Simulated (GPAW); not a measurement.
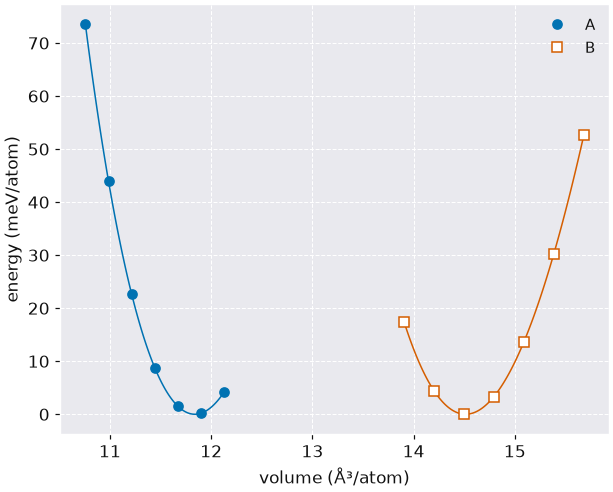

The figure compares two calculations of the energy against volume, each curve from its own zero. The first is for GaN, space group F-43m (No. 216).

The cell holds 2 atoms.

How it was computed, with GPAW 26.7.0: PAW DFT in plane waves, on a grid or in atomic orbitals, no spin polarisation; energies at scaled volumes of the given cell, shape and fractions fixed, counted from the fit's minimum, third-order Birch-Murnaghan fit. Level: PBEsol.

- k mesh: 10×10×10
- occupations: Fermi–Dirac
- smearing width: 0.05 eV
- potentials: PAW data sets made by gpaw setup for the functional
- wave cutoff: 800 eV
- program settings: basis pw

In the second, Ga is replaced by Hf on all its sites, which gives HfN in the same structure. The second calculation uses k mesh 9×9×9.

Question: Which of A and B is the second calculation, and what did the change do?

Answer: B. The equilibrium volume rises from 11.84 to 14.51 Å³/atom (+23 %) and the bulk modulus rises from 199 to 204 GPa (+2.5 %).

V0 and the bulk modulus come from third-order Birch–Murnaghan fits.

Of two timed runs behind this (PBEsol equation of state; inputs of 2 atoms), the shorter took 2.3 min of wall time and the longer 3.4 min, on one thread of Arm Neoverse V2 or Intel Xeon at 2.5 GHz (Skylake/Cascade Lake). The hosts were shared with other jobs, which can slow a run.
